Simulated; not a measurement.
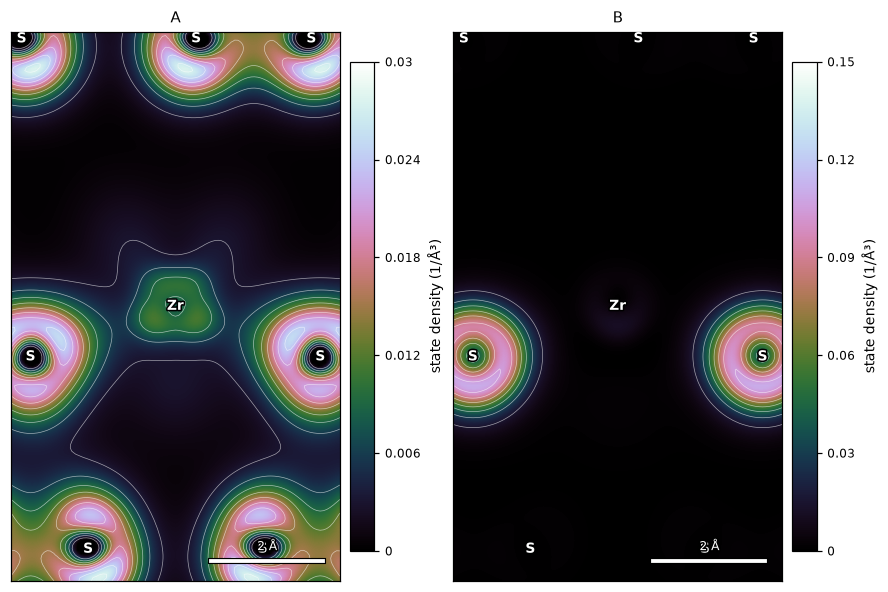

ZrS$_{3}$: densities of the states in two energy windows, on the (010) plane of the conventional cell.

Space group P2_1/m; not relaxed (largest force 0.4 eV/Å). The cell comes from a database of computed structures, not from a measurement.

Level of theory: DFT PBE, scalar-relativistic, plane waves, PAW.

In a PAW calculation such maps are meaningful between the atoms, not at the nuclei.

```
Zr S
1.0
     5.17848    0.00000    0.00000
     0.00000    3.65162    0.00000
    -1.18822    0.00000    9.12082
Zr S
2 6
Direct
  0.28476 0.75000 0.65179
  0.71524 0.25000 0.34821
  0.87426 0.75000 0.17591
  0.12574 0.25000 0.82409
  0.23786 0.25000 0.44721
  0.76214 0.75000 0.55279
  0.52338 0.25000 0.82381
  0.47662 0.75000 0.17619
```

Match the panels to the energy ranges (zero at the valence-band maximum): −12.3 to −11.2 eV and −5.6 to 0.0 eV.

Panel A: −5.6 to 0.0 eV, the whole upper valence band, mainly S 3p (80 %) and Zr 4d (15 %).
Panel B: −12.3 to −11.2 eV, a separate group of bands, mainly S 3s (80 %) and Zr 4d (10 %).
The characters are Löwdin shares on a minimal set of atomic orbitals.

Of two timed runs behind this (inputs of 8 atoms), the shorter took 8.6 s of wall time and the longer 43 s, on 2 threads of AMD EPYC 7R43 (Zen 3). Launch command: `dft run input.yaml --threads 2 --pin off --max-ram 4096MiB --backend cpu --events-out ev --progress --plain --runs-dir out`. The hosts were shared, so the times are rough. The program was a development build.
